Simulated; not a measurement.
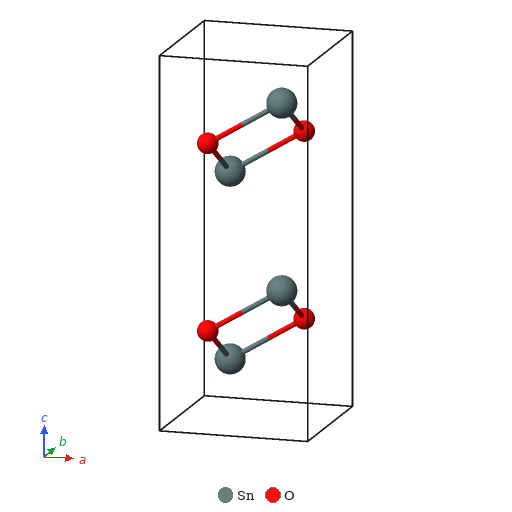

System: SnO, space group P4/nmm (No. 129). The picture shows the cell.

The given structure:
```
CELL_PARAMETERS angstrom
2.69103 -2.69103 0.00000
2.69103 2.69103 0.00000
0.00000 0.00000 9.50277
ATOMIC_POSITIONS crystal
Sn 0.75001 0.24999 0.87123
Sn 0.24999 0.75001 0.12877
Sn 0.74999 0.25001 0.37123
Sn 0.25001 0.74999 0.62877
O 0.25000 0.25000 0.25000
O 0.75000 0.75000 0.75000
O 0.25000 0.25000 0.75000
O 0.75000 0.75000 0.25000
```

Computed with an electronic-structure code: homogeneous strain of a crystal along one Voigt pattern with engineering shear, fractional coordinates fixed, by plane-wave density functional theory with PAW datasets, free energies less that of the undisturbed cell; scalar-relativistic. Level: PBEsol, no spin polarisation.

```
       setting                                                          value
   wave cutoff                                                         420 eV
        k mesh                                                        10×10×4
   occupations                                                       Gaussian
smearing width                                                        0.15 eV
       k shift                                         (0, 0, 0) (mesh steps)
         start                                                        relaxed
strain pattern  (0, 0, 0, 1, 0, 0) (xx yy zz yz xz xy with engineering shear)
```

The points at strain −0.015, −0.005, 0.01 and 0.02 follow from computed ones by symmetry.

Predict the energy change and tensile stress summed over the strain pattern against strain. The strain takes the values −0.0200, −0.0150, −0.0100, −0.0050, 0.0000, 0.0050, 0.0100, 0.0150, 0.0175, 0.0200.

The energy change is 1.16 meV/atom at strain −0.0200 and 1.16 meV/atom at 0.0200; the lowest computed point is at strain 0.0000 (0.00 meV/atom), and no other minimum shows. The tensile stress summed over the strain pattern rises from −1.091 GPa at strain −0.0200 to 1.091 GPa at 0.0200, and changes sign near 0.0000.

```csv
strain,energy change (meV/atom),tensile stress summed over the strain pattern (GPa)
-0.0200,1.16,-1.091
-0.0150,0.64,-0.818
-0.0100,0.27,-0.545
-0.0050,0.06,-0.273
0.0000,0.00,0.000
0.0050,0.06,0.273
0.0100,0.27,0.545
0.0150,0.64,0.818
0.0175,0.88,0.954
0.0200,1.16,1.091
```

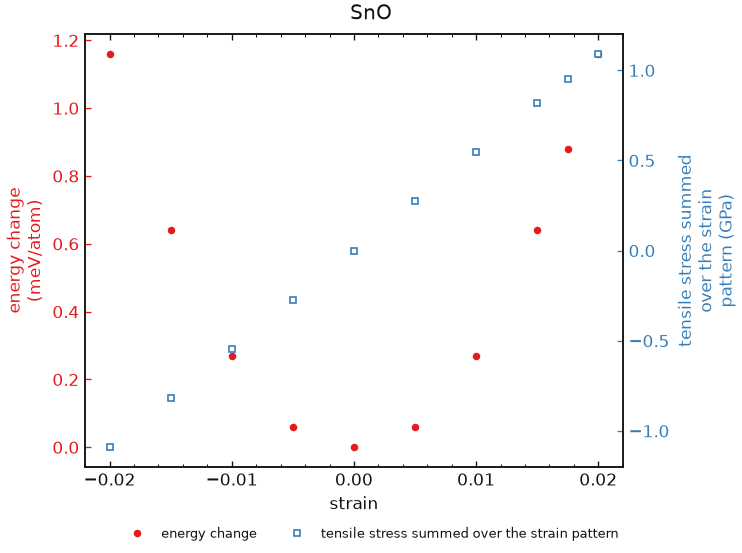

Timing: 6 of the runs behind this (PBEsol single point; inputs of 8 atoms) needed 41 to 69 s of wall time each (median 60 s), on 2 threads of Intel Xeon at 2.5 GHz (Skylake/Cascade Lake). Launch command: `dft run input.yaml --threads 2 --pin off --max-ram 5120MiB --backend cpu --events-out ev --progress --plain --runs-dir out`. The hosts were shared with other jobs. The program was a development build.
